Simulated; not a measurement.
# Single-point calculation, with input and output: SiO₂

System: SiO₂ (P4₂/nmc, 6 atoms in the cell).
Method: DFT r2SCAN, scalar-relativistic, plane waves, PAW, no spin polarisation.

The structure was made by swapping elements on the sites of another compound; it need not be a known phase. It belongs to a series of runs on one base structure; here: Zr -> Si on all its sites. Figures and captions count atoms from 1; the log counts them from 0 in places.

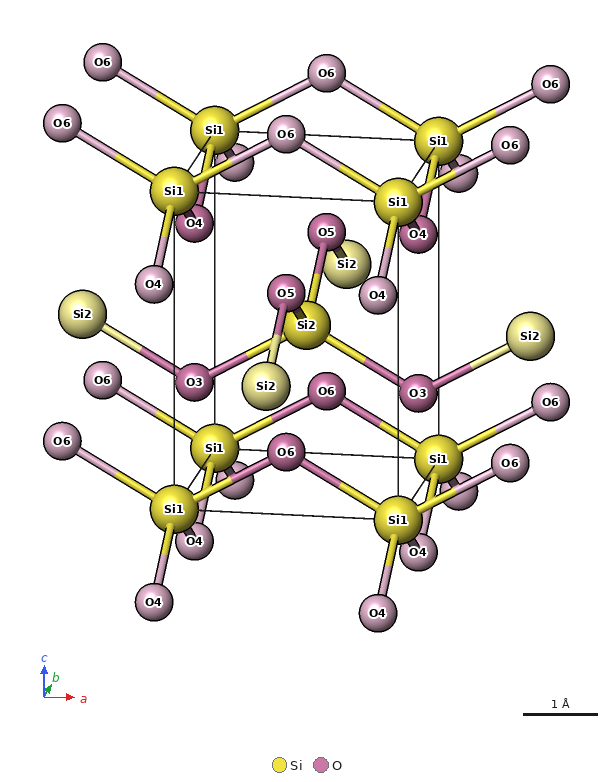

Fig. 1: The input geometry (ball-and-stick view of the cell of the calculation, seen slightly off an axis; neighbours outside the cell are drawn fainter; atoms are numbered from 1 in the order of the input). Near neighbours in the crystal (not all of them lie inside the picture): Si has 4 O at 1.79 Å; O has 2 Si at 1.79 Å.

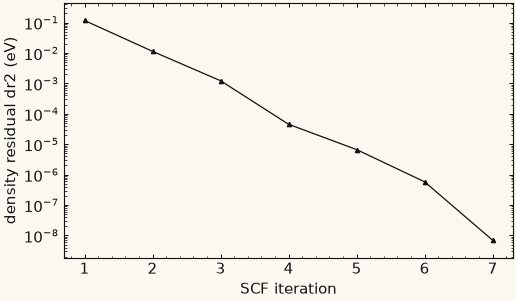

Fig. 2: Convergence of the self-consistent field: density residual dr2 against the SCF iteration. The residual falls at every step.

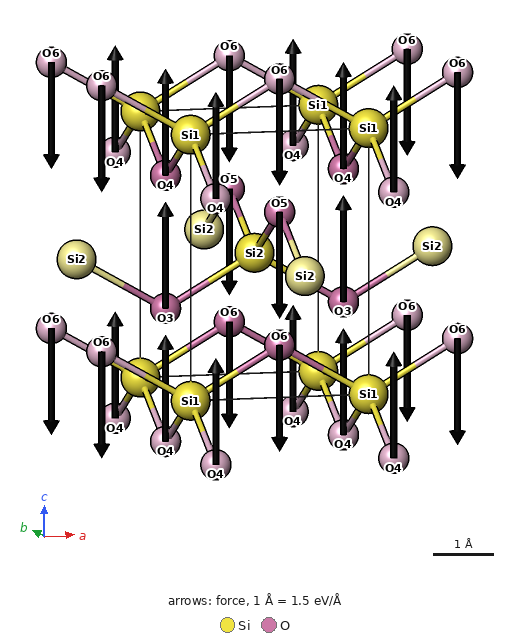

Fig. 3: Forces on the atoms as black arrows (ball-and-stick view of the cell of the calculation, seen slightly off an axis; neighbours outside the cell are drawn fainter; atoms are numbered from 1 in the order of the input). The largest act on all 4 O atoms (2.72 eV/Å). The geometry is not a stationary point of this energy.

The input that produced these results follows, with the program's output.

### The input
```yaml
crystal:
  lattice:
    - [3.1099726736, 0.0, 0.0]
    - [0.0, 3.1099726736, 0.0]
    - [0.0, 0.0, 4.514648707]
  atoms:
    - { symbol: Si, position: [0.0, 0.0, 0.0] }
    - { symbol: Si, position: [0.5, 0.5, 0.5] }
    - { symbol: O, position: [0.0, 0.5, 0.3032142004] }
    - { symbol: O, position: [0.0, 0.5, 0.8032142004] }
    - { symbol: O, position: [0.5, 0.0, 0.6967857996] }
    - { symbol: O, position: [0.5, 0.0, 0.1967857996] }
basis:
  ecutwfc: 500
kpoints:
  mp_grid: { grid: [6, 6, 4] }
hamiltonian:
  xc: r2scan
scf:
  occupations: { method: gaussian, width: 0.1 }
output:
  forces: true
  stress: true
  eigenvalues: true
```

Command:
```bash
dft run input.yaml --threads 2 --pin off --max-ram 5120MiB --backend cpu --events-out ev --progress --plain --runs-dir out
```

### Log
```
Engine: dft, aarch64-unknown-linux-gnu
Pseudopotentials: kind: paw
Pseudopotential: Si, paw, valence charge 4, recommended cutoff 500 eV (meta_gga), Si.paw
Pseudopotential: O, paw, valence charge 6, recommended cutoff 500 eV (meta_gga), O.paw
Functional definition: r2SCAN
  parameter k0 = 0.174
  parameter k1 = 0.065
  parameter a1 = 4.9479
  exchange = r2scan_x(k0 = k0, k1 = k1, a1 = a1)
  correlation = r2scan_c
Crystal: 6 atoms, lattice volume = 43.665 Å³
Basis set: ecut = 500 eV, 1093 PW (Γ), exchange–correlation on 96×96×144 points (64 copies of the dense FFT grid, shifted against one another)
Bands: 22, of which v1, the nominal top of the filled ones, is band 16 counted from 1 (15 counted from 0)
Symmetry: 16 space group operations
Space group: P42/nmc (ITA 137), of the structure as read, at distance tolerance 3.5e-5 Å
k-points: 30 of 144
Non-local potential: Si, projectors of the file, l = 0: 2, l = 1: 2, l = 2: 2
Non-local potential: O, projectors of the file, l = 0: 2, l = 1: 2, l = 2: 1
PAW form: soft (Blöchl's): semilocal exchange-correlation on the pseudo side does not see the compensation charge
PAW frozen core: Si, regenerated for the run's functional (the file was generated under x = pbe(κ = 0.804, μ = 0.2195149727645171), c = pbe(β = 0.06672455060314922))
PAW frozen core: O, regenerated for the run's functional (the file was generated under x = pbe(κ = 0.804, μ = 0.2195149727645171), c = pbe(β = 0.06672455060314922))
PAW one-centre angular grid: Si, 302 points (default); XC on 160 Gauss nodes
PAW one-centre angular grid: O, 302 points (default); XC on 160 Gauss nodes
Initial density: superposition of atomic densities (neutral atoms: chi_scale 0, normalization atom), corrected by the library's trained network
Initial wavefunctions: pseudopotential atomic-orbital guess
Functional: x = r2scan, c = r2scan; τ floored in thin density (d = 2e-4 eV/Å³)
SCF iter   1: F=—  HF=-3553.589490 eV  |F-HF|=—  |Δ(HF+E_count)|=         —  Δρ=1.67e-2  dr2=1.17e-1  dr2_τ=5.28e-1  ethr=1.77e-3  ⟨swp⟩=5.6  Hψ=3497  notcnv=0
preconditioner: auto → none  [insulator: Δε(μ)=4.565 eV  Ē_g=18.576 eV  σ=0.100 eV  W_gap=1.00  n_scr=14 (ndim 8)  ℏωp=31.8 eV  f_vac=0.000  D(μ)=0.00/eV (n_scr^D=0)  ε∞_Penn≈3.9]
SCF iter   2: F=—  HF=-3553.925911 eV  |F-HF|=—  |Δ(HF+E_count)|=   3.36e-1  Δρ=7.75e-3  dr2=1.13e-2  dr2_τ=2.26e-3  ethr=3.67e-4  ⟨swp⟩=2.0  Hψ=1511  notcnv=0  defer=49
SCF iter   3: F=—  HF=-3553.926615 eV  |F-HF|=—  |Δ(HF+E_count)|=   7.03e-4  Δρ=2.46e-3  dr2=1.22e-3  dr2_τ=1.61e-4  ethr=3.54e-5  ⟨swp⟩=2.1  Hψ=1089  notcnv=0  defer=19
automatic band count: iteration 3 solves 21 bands in place of 22: the levels show a gap, and the empty bands left out lie too high to hold charge; the band table lists the bands solved (type scf.n_extra_bands for more)
SCF iter   4: F=—  HF=-3553.926740 eV  |F-HF|=—  |Δ(HF+E_count)|=   1.26e-4  Δρ=4.39e-4  dr2=4.52e-5  dr2_τ=4.86e-6  ethr=3.80e-6  ⟨swp⟩=2.7  Hψ=1176  notcnv=0  defer=19
SCF iter   5: F=—  HF=-3553.926737 eV  |F-HF|=—  |Δ(HF+E_count)|=   3.10e-6  Δρ=1.41e-4  dr2=6.65e-6  dr2_τ=4.09e-7  ethr=1.41e-7  ⟨swp⟩=2.0  Hψ=1034  notcnv=0  defer=19
SCF iter   6: F=—  HF=-3553.926738 eV  |F-HF|=—  |Δ(HF+E_count)|=   3.53e-7  Δρ=4.12e-5  dr2=5.79e-7  dr2_τ=1.77e-8  ethr=2.08e-8  ⟨swp⟩=2.7  Hψ=1155  notcnv=0  defer=19
SCF iter   7: F=-3553.926738 eV  HF=-3553.926738 eV  |F-HF|=2.87e-9  |Δ(HF+E_count)|=   4.28e-9  Δρ=4.41e-6  dr2=6.94e-9  dr2_τ=1.71e-10  ethr=3.13e-10  ⟨swp⟩=8.4  Hψ=3226  notcnv=0
SCF 1 converged in 7 iterations: F = -3553.926738 eV  dr2 = 6.94e-9
  greatest PAW one-centre occupation: 0.879 electrons in one spin orbital (limit 2), on the O atom at site 4 (counted from 0), in its partial waves of l = 0
SCF converged after 7 iterations
Free energy (F): -3553.926738 eV
Harris-Foulkes:  -3553.926738 eV  (|F-HF|=2.87e-9)
Internal energy: -3553.926738 eV  (E = F + TS)
E sigma→0 (E₀):  -3553.926738 eV
Fermi energy:    13.742364 eV
--- Per-component energies (eV) ---
  E_band       = 102.575802
  E_kinetic    = 824.730833
  E_local      = -1128.333781  (includes V_loc(G=0)·N_el)
  E_nonlocal   = 231.337536
  E_hartree    = 417.937283
  E_xc         = -405.180373
  E_vxc        = -535.694781  (∫ρ·V_xc dr)
  E_paw        = -1681.999636  (= ΣΔE_a)
  E_vpaw       = -157.196985  (= ΣTr[D̂ρ^β])
  E_aug_tail   = 0.004693  (compensation charges beyond the density's cutoff)
  E_vtau       = 31.856631  (kinetic-family band-sum trace: ∫τ·v_τ [+ j·A + Jᵃ·Aᵃ] dr)
  E_ewald      = -1812.142663
  E_core_change = -0.280630  (= ΣΔE_core)
  E_smearing   = -0.000000  (= −TS)
  E_closure    = 0.000000  (closes the sum)
  Σ components = -3553.926738   (vs F -3553.926738, Δ=0.00e0)
--- Forces (eV/Å), atoms counted from 1 ---
  atom   1  Si     0.00000000     0.00000000     0.00000000
  atom   2  Si     0.00000000     0.00000000     0.00000000
  atom   3  O      0.00000000     0.00000000     2.72135282
  atom   4  O      0.00000000     0.00000000     2.72135282
  atom   5  O      0.00000000     0.00000000    -2.72135282
  atom   6  O      0.00000000     0.00000000    -2.72135282
  max |Σ_I F_I| component: 8.88e-16 eV/Å
--- Stress (GPa, compression-positive) ---
        7.766690       0.000000       0.000000
        0.000000       7.766690       0.000000
        0.000000       0.000000      41.456405
  P = ⅓ Tr σ = 18.9966 GPa (189.966 kbar)
--- Band table (eV; the first three rows and the last of 30) ---
  k-point 0: bands = ["-12.1287", "-9.0491", "-6.7984", "-5.9275", "2.0346", "3.6970", "3.6970", "5.8788", "6.5798", "6.5798", "8.8585", "8.8585", "10.7338", "11.3641", "11.4814", "11.4814", "15.9510", "17.2096", "19.5597", "21.3465", "21.3465"]
  k-point 1: bands = ["-11.8158", "-9.7451", "-6.6178", "-5.8908", "2.8827", "3.9296", "3.9296", "6.0373", "6.0373", "6.7839", "8.5082", "9.1022", "9.1022", "10.9361", "11.5102", "11.5102", "16.3077", "17.8742", "19.1841", "21.8412", "22.0407"]
  k-point 2: bands = ["-10.9359", "-10.9359", "-6.1906", "-6.1906", "4.3042", "4.3042", "5.3116", "5.3116", "5.4158", "5.4158", "8.8773", "8.8773", "9.2867", "9.2867", "11.5322", "11.5322", "17.2618", "17.2618", "20.1959", "20.1959", "23.2150"]
  k-point 29: bands = ["-8.2149", "-8.2149", "-8.2149", "-8.2149", "1.0973", "1.0973", "2.7698", "2.7698", "7.3652", "7.3652", "7.3652", "7.3652", "10.7158", "10.7158", "11.4359", "11.4359", "20.7357", "20.7357", "23.0469", "23.0469", "25.4309"]
```

### Key numbers

```json
{"quantity": "outcome", "value": "converged"}
{"quantity": "space group (tolerance 0.01 Å)", "value": "P4₂/nmc (137)"}
{"quantity": "electrons treated", "value": "32"}
{"quantity": "free energy", "value": "−3553.9267 eV"}
{"quantity": "Fermi energy", "value": "13.742 eV"}
{"quantity": "gap on the k-point mesh", "value": "4.42 eV"}
{"quantity": "pressure", "value": "19.00 GPa"}
{"quantity": "largest force (length of the vector)", "value": "2.721 eV/Å"}
{"quantity": "hardware", "value": "2 threads of Arm Neoverse V2, 128 GiB of memory available, shared host"}
{"quantity": "wall time", "value": "2.3 s (CPU time 4.3 s)"}
{"quantity": "peak memory", "value": "0.4 GiB"}
```
